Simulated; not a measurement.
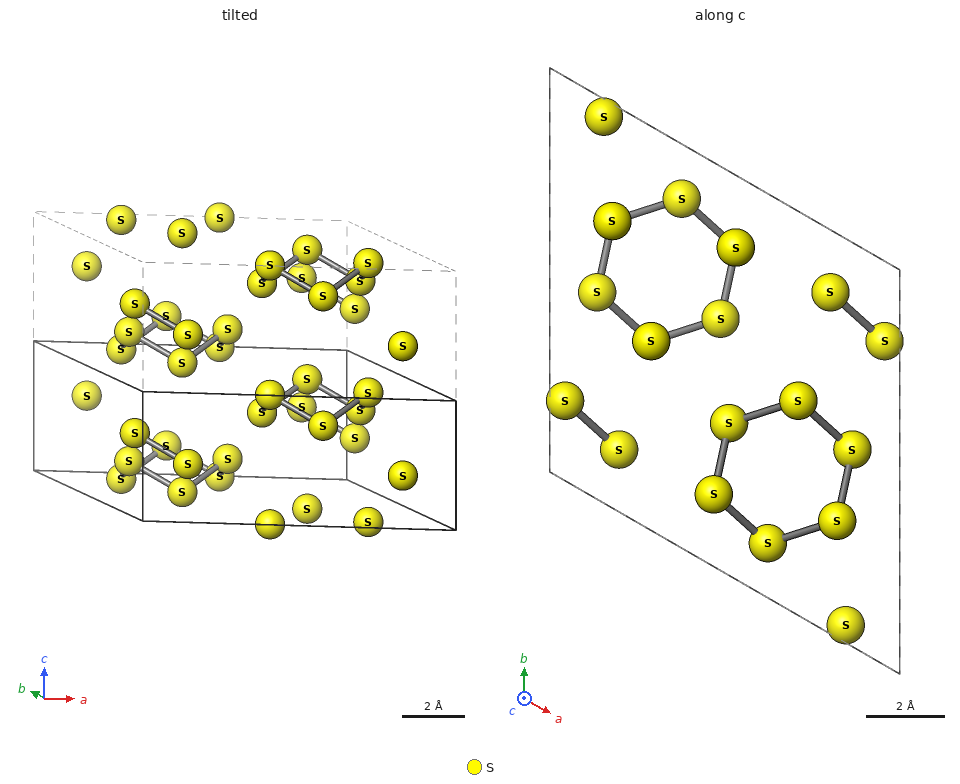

The structure above is drawn in ball-and-stick style and viewed slightly off an axis and along the c axis. The structure is repeated 1×1×2 times; solid lines mark one conventional unit cell.

S, space group R-3 (No. 148), a = 10.37 Å, b = 10.37 Å, c = 4.28 Å, α = 90.00°, β = 90.00°, γ = 120.00°.

Results below were computed with DFT PBEsol, scalar-relativistic, plane waves, PAW; the settings were wavefunction cutoff 420 eV, k-points about 0.27 Å⁻¹ apart, Gaussian smearing of 0.02 eV, no spin polarisation.

### Metal or not?

A semiconductor at this level, with a gap of 1.95 eV on the k-mesh (the true edges may lie between mesh points, so the gap can be somewhat smaller).

The initial geometry was a structure based on an entry of the Crystallography Open Database. It was relaxed at fixed volume with DFT PBEsol, scalar-relativistic, plane waves, PAW.

Cost: the PBEsol fixed-volume relaxation behind this (6 atoms in its input) needed 38 s of wall time on one thread of Arm Neoverse V1, with a peak memory of 0.43 GiB. The host was shared, so the time is rough. The program was a development build.
